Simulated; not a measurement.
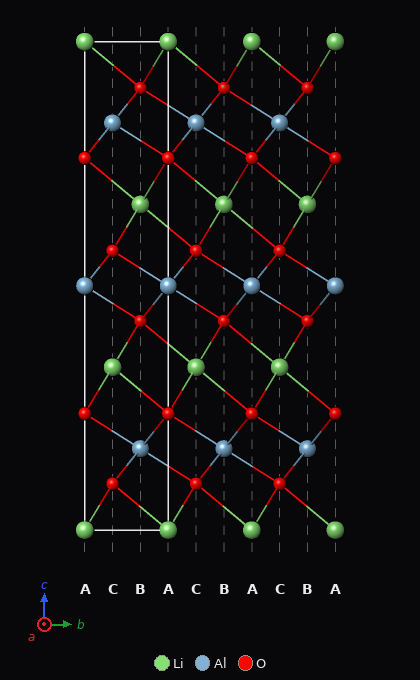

Projection along an edge of the hexagonal mesh, stacking direction c upwards. The dashed lines mark the three columns A (0, 0), B (1/3, 2/3) and C (2/3, 1/3). The sequence starts with the first layer at or above the cell's origin.

LiAlO2 (space group R-3m, No. 166): the end point of a relaxation with DFT r2SCAN, scalar-relativistic, plane waves, PAW.

**List the layers of one repeat.**

Li(A) – O(C) – Al(B) – O(A) – Li(C) – O(B) – Al(A) – O(C) – Li(B) – O(A) – Al(C) – O(B) (twelve layers in 14.16 Å).

**How are the O layers alone stacked?**

O layers alone: CABCAB, the cubic close-packed type.

**Which positions between or in the O layers do the other atoms fill?**

Al: three octahedral sites; Li: three octahedral sites, counted in one hexagonal cell.

**What short polytype symbol fits?**

Polytype symbol O3, Delmas's symbol (site of Li and number of slabs in the repeat).

Cost: the r2SCAN cell relaxation behind this (4 atoms in its input) needed 50 s (wall time) on one thread of Arm Neoverse N1, with a peak memory of 0.44 GiB. The host was shared, and the program was a development build.
